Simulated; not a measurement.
```yaml
crystal:
  lattice:
    - [7.10123, 0.00000, -0.00988]
    - [0.00000, 11.20476, 0.00000]
    - [-3.31509, 0.00000, 3.90574]
  atoms:
    - { symbol: Gd, position: [0.00000, 0.36841, 0.75000] }
    - { symbol: Gd, position: [0.50000, 0.86841, 0.75000] }
    - { symbol: Gd, position: [0.00000, 0.63159, 0.25000] }
    - { symbol: Gd, position: [0.50000, 0.13159, 0.25000] }
    - { symbol: Ta, position: [0.00000, 0.89932, 0.75000] }
    - { symbol: Ta, position: [0.50000, 0.39932, 0.75000] }
    - { symbol: Ta, position: [0.00000, 0.10068, 0.25000] }
    - { symbol: Ta, position: [0.50000, 0.60068, 0.25000] }
    - { symbol: O, position: [0.25902, 0.46798, 0.29286] }
    - { symbol: O, position: [0.75902, 0.96798, 0.29286] }
    - { symbol: O, position: [0.24098, 0.96798, 0.20714] }
    - { symbol: O, position: [0.74098, 0.46798, 0.20714] }
    - { symbol: O, position: [0.24098, 0.03202, 0.70714] }
    - { symbol: O, position: [0.74098, 0.53202, 0.70714] }
    - { symbol: O, position: [0.25902, 0.53202, 0.79286] }
    - { symbol: O, position: [0.75902, 0.03202, 0.79286] }
    - { symbol: O, position: [0.15465, 0.79252, 0.65986] }
    - { symbol: O, position: [0.65465, 0.29252, 0.65986] }
    - { symbol: O, position: [0.34535, 0.29252, 0.84014] }
    - { symbol: O, position: [0.84535, 0.79252, 0.84014] }
    - { symbol: O, position: [0.34535, 0.70748, 0.34014] }
    - { symbol: O, position: [0.84535, 0.20748, 0.34014] }
    - { symbol: O, position: [0.15465, 0.20748, 0.15986] }
    - { symbol: O, position: [0.65465, 0.70748, 0.15986] }
```

Space group C2/c; a structure taken from a database or generated by program, which may or may not match a known phase; spin-polarised.

Method: DFT PBE, scalar-relativistic, plane waves, PAW.

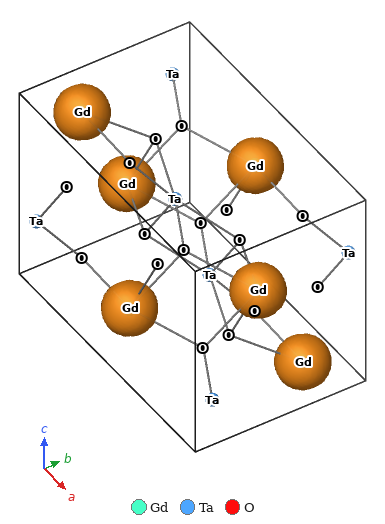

GdTaO4. Isosurface of the spin density at +0.5 e/Å³ (orange), seen slightly off an axis. Sticks mark near contacts.

Question: Describe the spin distribution.

Answer: The largest spin moments sit on Gd: +6.8 μB (×4) in one cell of 24 atoms: parallel moments (a ferromagnetic arrangement) in this solution. The cell of the calculation (12 atoms) carries 14.0 μB of net spin moment.

A run of the calculation behind this (12 atoms in its input, 2 SCF iterations) took 2.1 min of wall time on 4 threads of Arm Neoverse V1, with a peak memory of 2.4 GiB. The command was `dft run input.yaml --threads 4 --pin off --max-ram 8192MiB --backend cpu --events-out ev --progress --plain --runs-dir out`. The host was shared, so the time is rough. The program was a development build.
